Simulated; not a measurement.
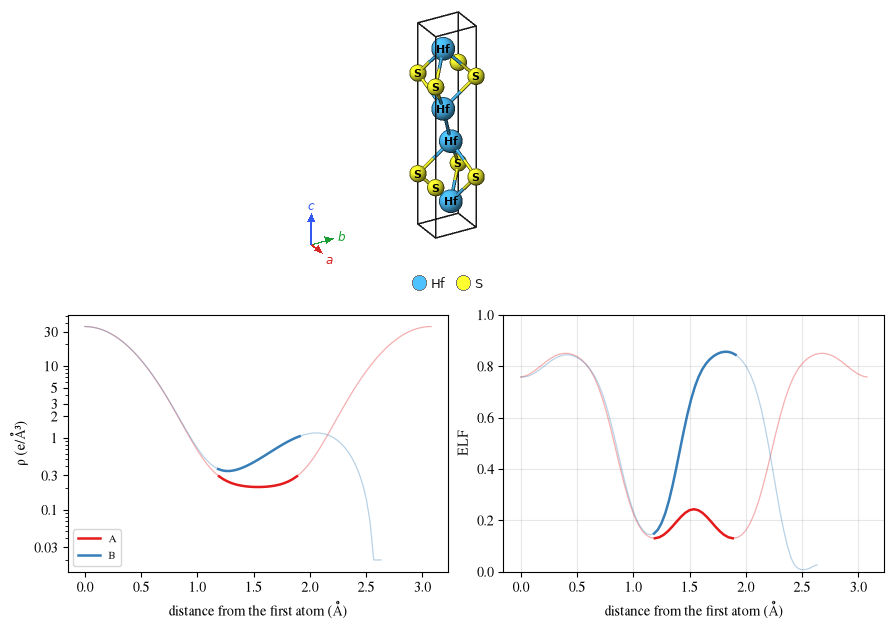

Figure. Hf2S. Valence electron density and ELF along straight lines between neighbouring atoms. Thin, pale parts lie inside the atomic spheres. The structure is drawn too.

Space group P6₃/mmc; a structure from a database of computed crystals, not necessarily the ambient phase; started from the database_194 prototype, which need not be the ambient phase.

Theory: DFT PBE, scalar-relativistic, plane waves, PAW.

In a PAW calculation such maps are meaningful between the atoms, not at the nuclei.

```
CELL_PARAMETERS angstrom
3.38800 0.00000 0.00000
-1.69400 2.93409 0.00000
0.00000 0.00000 11.80454
ATOMIC_POSITIONS crystal
Hf 0.66667 0.33333 0.89938
Hf 0.33333 0.66667 0.39938
Hf 0.66667 0.33333 0.60062
Hf 0.33333 0.66667 0.10062
S 0.00000 0.00000 0.75000
S 0.00000 0.00000 0.25000
```

Question: Which curve belongs to which contact (Hf–Hf and Hf–S)? The first atom named is at distance zero.

Answer: Curve A: Hf–Hf (3.08 Å): ρ is about 0.21 e/Å³ halfway; the ELF is about 0.25 at the midpoint; no localised pair shows between them. Curve B: Hf–S (2.63 Å): ρ at the midpoint is about 0.35 e/Å³; the ELF peaks at about 0.85 in the valence shell of S, 0.8 Å from its nucleus, and is about 0.30 at the midpoint (no shared electron pair shows on this line).

Timing: the PBE cell relaxation behind this (6 atoms in its input) took 3.3 min on one thread of Intel Xeon Platinum 8375C (Ice Lake), with a peak memory of 0.68 GiB. Launch command: `dft run input.yaml --threads 1 --pin off --max-ram 2560MiB --backend cpu --events-out ev --progress --plain --runs-dir out`. The host was shared with other jobs. The program was a development build.
